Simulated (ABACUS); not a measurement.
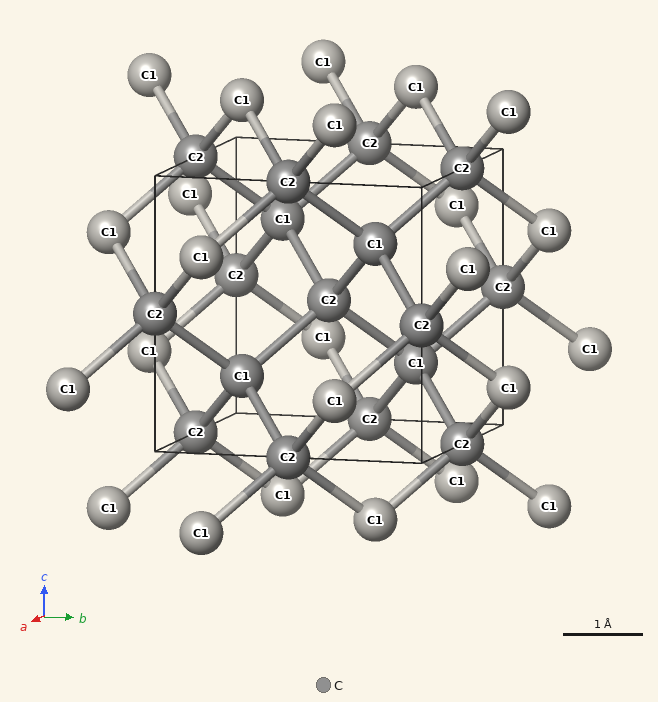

The input geometry (ball-and-stick view of the cell 4 times as large as that of the calculation, set on its symmetry axes, seen slightly off an axis; neighbours outside the cell are drawn fainter; atoms are numbered from 1 in the order of the input). Near neighbours in the crystal (not all of them lie inside the picture): C has 4 C at 1.54 Å.

C: geometry relaxation (part 1 of 2)

System: C (Fd-3m, 2 atoms in the cell).
Method: Kohn-Sham DFT of a periodic cell, TPSS, SG15 ONCV 1.2 PBE, no spin polarisation (ABACUS 3.10.1).

The structure derives from an entry of the Crystallography Open Database.

**Log**
```
ABACUS v3.10.1

               Atomic-orbital Based Ab-initio Computation at UStc

 ------------------------------------------------------------------------------------

 READING GENERAL INFORMATION
                           global_out_dir = OUT.C/
                           global_in_card = INPUT
                               pseudo_dir = ./
                              orbital_dir =
                                    DSIZE = 4
                                    GSIZE = 1

 READING UNITCELL INFORMATION
                                    ntype = 1
                  lattice constant (Bohr) = 1.88973
              lattice constant (Angstrom) = 1

 READING ATOM TYPE 1
                               atom label = C
                      L=0, number of zeta = 1
                      L=1, number of zeta = 1
                      L=2, number of zeta = 1
             number of atom for this type = 2

                        TOTAL ATOM NUMBER = 2
DIRECT COORDINATES
    atom                   x                   y                   z     mag                  vx                  vy                  vz
taud_C1            0.7500000000        0.7500000000        0.7500000000  0.0000        0.0000000000        0.0000000000        0.0000000000
taud_C2            0.5000000000        0.5000000000        0.5000000000  0.0000        0.0000000000        0.0000000000        0.0000000000

                          Volume (Bohr^3) = 76.8692
                             Volume (A^3) = 11.3908

 Lattice vectors: (Cartesian coordinate: in unit of a_0)
                   -0            +1.78584            +1.78584
             +1.78584                  -0            +1.78584
             +1.78584            +1.78584                  +0
 Reciprocal vectors: (Cartesian coordinate: in unit of 2 pi/a_0)
            -0.279981           +0.279981           +0.279981
            +0.279981           -0.279981           +0.279981
            +0.279981           +0.279981           -0.279981
 The esolver type has been set to : ksdft_pw

                PAO radial cut off (Bohr) = 10

 Read in pseudopotential file is C_ONCV_PBE-1.2.upf
                     pseudopotential type = NC
          exchange-correlation functional = PBE
                 nonlocal core correction = 0
                        valence electrons = 4
                                     lmax = 1
                           number of zeta = 0
                     number of projectors = 4
                           L of projector = 0
                           L of projector = 0
                           L of projector = 1
                           L of projector = 1
 XC functional updated to : MGGA_X_TPSS+MGGA_C_TPSS
          exchange-correlation functional = MGGA_X_TPSS+MGGA_C_TPSS
     initial pseudo atomic orbital number = 0

 SETUP THE ELECTRONS NUMBER
             electron number of element C = 4
       total electron number of element C = 8
            AUTOSET number of electrons:  = 8
                           occupied bands = 4
                                   NBANDS = 8
                                   NLOCAL = 18

 SETUP THE PLANE WAVE BASIS
 energy cutoff for charge/potential (unit:Ry) = 380
            fft grid for charge/potential = [ 30, 30, 30 ]
                        fft grid division = [ 1, 1, 1 ]
        big fft grid for charge/potential = [ 30, 30, 30 ]
                                     nbxx = 27000
                                     nrxx = 27000

 SETUP PLANE WAVES FOR CHARGE/POTENTIAL
                    number of plane waves = 9577
                         number of sticks = 595

 PARALLEL PW FOR CHARGE/POTENTIAL
     PROC   COLUMNS(POT)             PW
        1            595           9577
 --------------- sum -------------------
        1            595           9577
                            number of |g| = 149
                                  max |g| = 34.1777
                                  min |g| = 0

----------- Double Check Mixing Parameters Begin ------------
mixing_type: broyden
mixing_beta: 0.7
mixing_gg0: 1
mixing_gg0_min: 0.1
mixing_ndim: 8
----------- Double Check Mixing Parameters End ------------

 LATTICE VECTORS: (CARTESIAN COORDINATE: IN UNIT OF A0)
                   -0            +1.78584            +1.78584
             +1.78584                  -0            +1.78584
             +1.78584            +1.78584                  +0
                       right hand lattice = 1
                                   NORM_A = 2.52556
                                   NORM_B = 2.52556
                                   NORM_C = 2.52556
                           ALPHA (DEGREE) = 60
                           BETA  (DEGREE) = 60
                           GAMMA (DEGREE) = 60

 The lattice vectors have been changed (STRU_SIMPLE.cif)

(for optimal symmetric configuration:)
                             BRAVAIS TYPE = 3
                     BRAVAIS LATTICE NAME = 03. Cubic F (face-centered)
                                    ibrav = 3
                                    IBRAV = 3
                                  BRAVAIS = FACE CENTERED CUBIC
                       LATTICE CONSTANT A = 3.57168
Original cell was already a primitive cell.
                        ROTATION MATRICES = 48
              PURE POINT GROUP OPERATIONS = 24
                   SPACE GROUP OPERATIONS = 48
                                       C2 = 3
                                       C3 = 8
                                       C4 = 0
                                       C6 = 0
                                       S1 = 6
                                       S3 = 0
                                       S4 = 6
                                       S6 = 0
                              POINT GROUP = T_d
               POINT GROUP IN SPACE GROUP = O_h

 SETUP K-POINTS
                                    nspin = 1
                   Input type of k points = Monkhorst-Pack(Gamma)
                                   nkstot = 512
                       right hand lattice = 1
(for reciprocal lattice: )
                             BRAVAIS TYPE = 2
                     BRAVAIS LATTICE NAME = 02. Cubic I (body-centered)
                                    ibrav = 2
                       right hand lattice = 1
(for k-lattice: )
                             BRAVAIS TYPE = 2
                     BRAVAIS LATTICE NAME = 02. Cubic I (body-centered)
                                    ibrav = 2
                       right hand lattice = 1
                        ROTATION MATRICES = 48
                               nkstot_ibz = 29
K-POINTS REDUCTION ACCORDING TO SYMMETRY
     IBZ    DIRECT_X    DIRECT_Y    DIRECT_Z  WEIGHT  ibz2bz
       1  0.00000000  0.00000000  0.00000000  0.0020       0
       2  0.12500000  0.12500000  0.12500000  0.0156       1
       3  0.25000000  0.25000000  0.25000000  0.0156       2
       4  0.37500000  0.37500000  0.37500000  0.0156       3
       5  0.50000000  0.50000000  0.50000000  0.0078       4
       6  0.12500000  0.12500000  0.00000000  0.0117       9
       7  0.25000000  0.25000000  0.12500000  0.0469      10
       8  0.37500000  0.37500000  0.25000000  0.0469      11
       9  0.50000000  0.50000000  0.37500000  0.0469      12
      10  0.50000000  0.37500000  0.37500000  0.0469      13
      11  0.37500000  0.25000000  0.25000000  0.0469      14
      12  0.12500000  0.12500000  0.25000000  0.0234      15
      13  0.25000000  0.25000000  0.00000000  0.0117      18
      14  0.37500000  0.37500000  0.12500000  0.0469      19
      15  0.50000000  0.50000000  0.25000000  0.0469      20
      16 -0.37500000  0.37500000  0.37500000  0.0469      21
      17  0.50000000  0.25000000  0.25000000  0.0234      22
      18  0.37500000  0.37500000  0.00000000  0.0117      27
      19  0.50000000  0.50000000  0.12500000  0.0469      28
      20 -0.25000000  0.37500000  0.37500000  0.0234      29
      21  0.50000000  0.50000000  0.00000000  0.0059      36
      22  0.37500000  0.25000000  0.12500000  0.0469      83
      23  0.50000000  0.37500000  0.25000000  0.0938      84
      24  0.50000000  0.37500000 -0.37500000  0.0469      85
      25  0.50000000  0.37500000  0.12500000  0.0469      92
      26  0.50000000  0.37500000 -0.25000000  0.0938      93
      27 -0.37500000  0.37500000  0.25000000  0.0469      94
      28 -0.12500000  0.50000000  0.37500000  0.0234     101
      29  0.50000000  0.25000000 -0.25000000  0.0117     166

                               nkstot now = 29
[... K-POINTS DIRECT COORDINATES: 29 rows ...]

           k-point number in this process = 8
       minimum distributed K point number = 7
[... stars of the k points ...]

[... K-POINTS CARTESIAN COORDINATES: 8 rows ...]

[... K-POINTS DIRECT COORDINATES: 8 rows ...]

 SETUP PLANE WAVES FOR WAVE FUNCTIONS
     energy cutoff for wavefunc (unit:Ry) = 95
              fft grid for wave functions = [ 30, 30, 30 ]
                    number of plane waves = 1471
                         number of sticks = 169

 PARALLEL PW FOR WAVE FUNCTIONS
     PROC   COLUMNS(POT)             PW
        1            169           1471
 --------------- sum -------------------
        1            169           1471

 SETUP NONLOCAL PSEUDOPOTENTIALS IN PLANE WAVE BASIS
 C non-local projectors:
 projector 1 L=0
 projector 2 L=0
 projector 3 L=1
 projector 4 L=1
      TOTAL NUMBER OF NONLOCAL PROJECTORS = 16

 Init Non-Local PseudoPotential table :
 Init Non-Local-Pseudopotential done.

                                     npwx = 1243

 -------------------------------------------
 SELF-CONSISTENT
 -------------------------------------------
                                 init_chg = atomic

 PW ALGORITHM --------------- ION=   1  ELEC=   1--------------------------------

 Density error is 0.10724542738
                          Error Threshold = 0.01
----------------------------------------------------------
     Energy           Rydberg                 eV
----------------------------------------------------------
 E_KohnSham     -22.7445498722       -309.4554767068
 E_Harris       -22.1983222153       -302.0236681687
 E_Fermi        1.0823669784         14.7263582332
----------------------------------------------------------

 PW ALGORITHM --------------- ION=   1  ELEC=   2--------------------------------

 Density error is 0.00620563297292
                          Error Threshold = 0.00134056784225
----------------------------------------------------------
     Energy           Rydberg                 eV
----------------------------------------------------------
 E_KohnSham     -22.7573226576       -309.6292593683
 E_Harris       -22.6379555289       -308.0051862632
 E_Fermi        1.1400176529         15.5107358997
----------------------------------------------------------

 PW ALGORITHM --------------- ION=   1  ELEC=   3--------------------------------

 Density error is 2.74823007835e-05
                          Error Threshold = 7.75704121615e-05
----------------------------------------------------------
     Energy           Rydberg                 eV
----------------------------------------------------------
 E_KohnSham     -22.7578617090       -309.6365935389
 E_Harris       -22.7579986673       -309.6384569521
 E_Fermi        1.1656210834         15.8590884429
----------------------------------------------------------

 PW ALGORITHM --------------- ION=   1  ELEC=   4--------------------------------

 Density error is 5.04815019928e-07
                          Error Threshold = 3.43528759793e-07
----------------------------------------------------------
     Energy           Rydberg                 eV
```
